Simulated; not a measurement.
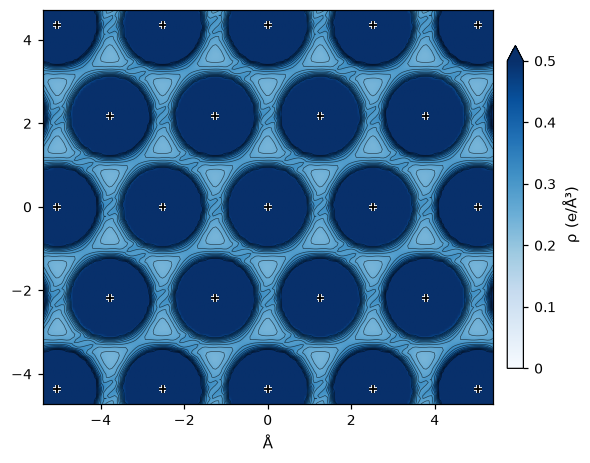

The valence electron density on a plane through atoms (crosses mark nuclei in the plane).

The calculation used an electronic-structure code, DFT PBEsol, scalar-relativistic, plane waves, PAW.

Candidates:
A. Al, a = 2.82 Å, b = 2.82 Å, c = 9.25 Å, α = 90.00°, β = 90.00°, γ = 120.00°. Space group P6₃/mmc; a cell that goes back to a database of computed crystals (as listed there, or changed since), not necessarily the ambient phase.
B. TiAl₂ (slab), a = 3.90 Å, b = 3.97 Å, c = 25.17 Å, α = 90.00°, β = 90.00°, γ = 90.00°. Computed without spin polarisation.
C. Cu, a = 5.04 Å, b = 5.04 Å, c = 5.04 Å, α = 60.00°, β = 60.00°, γ = 60.00°. Space group Fm-3m; a cell that goes back to a database of computed crystals (as listed there, or changed since), not necessarily the ambient phase; computed without spin polarisation.

Question: Which system is this?

Answer: Candidate C: Cu on the (010) plane of the calculation cell, which holds Cu. Cu–Cu (2.52 Å): ρ is about 0.29 e/Å³ halfway.

Time and hardware: 3 timed runs behind this (inputs of 4 to 12 atoms) took 18 s to 4.2 min of wall time each, on one thread of Intel Xeon Platinum 8488C (Sapphire Rapids). The hosts were shared, and the program was a development build.
